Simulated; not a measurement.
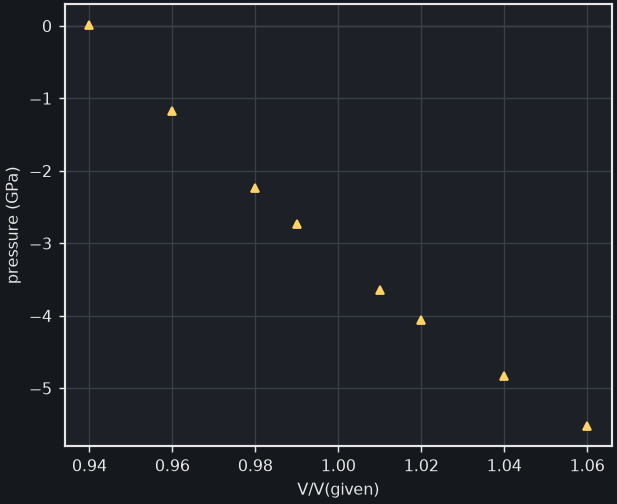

The plot gives the computed pressure against V/V(given).

Method: periodic Kohn-Sham DFT of a crystal at fixed atoms, scaled to the stated factor times the given cell; pressure positive in compression, energy less spherical unpolarised free atoms. Level: LDA.

For which of these solids was it computed?
A. Li₂S, Fm-3m (No. 225), 15.5 Å³/atom
B. YPd₃, Pm-3m (No. 221), 16.8 Å³/atom
C. Mg₂Si, Fm-3m (No. 225), 21.7 Å³/atom

C, Mg₂Si: pressure from −5.524 GPa to 0.018 GPa. The others give: Li₂S, pressure from −4.215 GPa to −0.591 GPa; YPd₃, pressure from −10.5 GPa to 3.9 GPa.

For Li₂S, limits of the calculation: PAW files made with PBE; the volumes run don't bracket the minimum of the energy, so any equilibrium value is extrapolated.

For Mg₂Si, limits of the calculation: small gap, it may come from the mesh.

For YPd₃, limits of the calculation: field gradient without spin-orbit coupling on heavy atoms; no gap: field gradients move with the k mesh.

Cost: 18 timed runs behind this (inputs of 3 to 4 atoms) needed 1.2 to 41 s of wall time each (median 4.1 s), on one thread of Arm Neoverse V1 or Arm Neoverse V2. The hosts were shared, and the program was a development build.
